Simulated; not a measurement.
System: LiMg7O8 (cell with a defect).

```
Li Mg O
1.0
     0.00000    4.25359   -4.25359
     4.25359    4.25359    0.00000
     4.25359    0.00000   -4.25359
Li Mg O
1 7 8
Direct
  0.50078 0.49954 0.99923
  0.49985 0.00064 0.00088
  0.99954 0.50070 0.00102
  0.99999 0.00035 0.00120
  0.49962 0.50079 0.50056
  0.49983 0.00053 0.50101
  0.00001 0.50042 0.50053
  0.99965 0.00057 0.50135
  0.24490 0.75510 0.25536
  0.24566 0.24634 0.25519
  0.74963 0.75050 0.25109
  0.75416 0.24613 0.25510
  0.24527 0.75503 0.74659
  0.24959 0.25061 0.75111
  0.75383 0.75509 0.74650
  0.75392 0.24653 0.74689
```

Spin-polarised.

Method: DFT PBE, scalar-relativistic, plane waves, PAW.

Q: Predict the valence pseudo-density and electron localisation function between the atoms.

A: Mg–O (2.09 Å): the density is about 0.34 e/Å³ at the midpoint; the ELF peaks at about 0.85 in the valence shell of O, 0.6 Å from its nucleus, and is about 0.30 at the midpoint.
Li–O (2.16 Å): ρ at the midpoint is about 0.23 e/Å³; the ELF peaks at about 0.85 in the valence shell of O, 0.6 Å from its nucleus, and is about 0.50 at the midpoint.
Mg–O (2.13 Å): the density is about 0.32 e/Å³ at the midpoint; the ELF peaks at about 0.85 in the valence shell of O, 0.6 Å from its nucleus, and is about 0.30 at the midpoint.

Q: Metal or insulator at this level of theory?

A: It has no gap at the Fermi level at this level of theory.

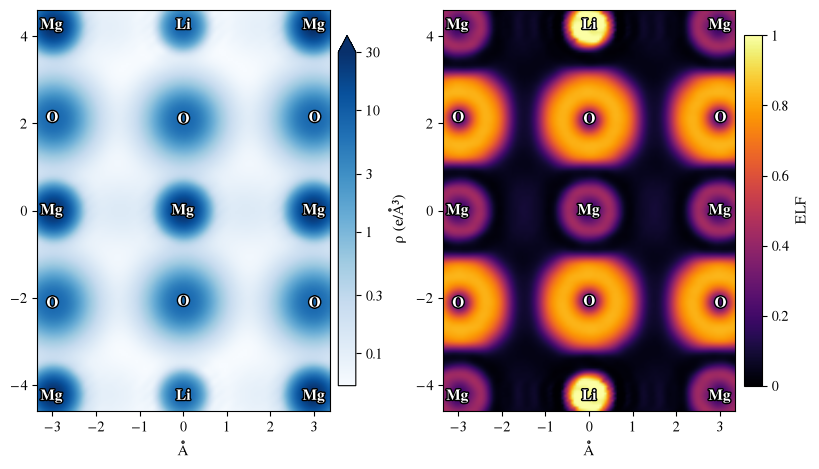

Computed valence pseudo-density and electron localisation function on the (11̄0) plane of the calculation cell, in this order. 

The density is the valence pseudo-density of a PAW calculation; it isn't the true density close to the nuclei.

The PBE relaxation behind this (16 atoms in its input) took 79 s of wall time on 4 threads of AMD EPYC (Zen 3), with a peak memory of 0.69 GiB. Command: `dft run input.yaml --threads 4 --pin off --max-ram 8192MiB --backend cpu --events-out ev --progress --plain --runs-dir out`. The host was shared with other jobs. The program was a development build.
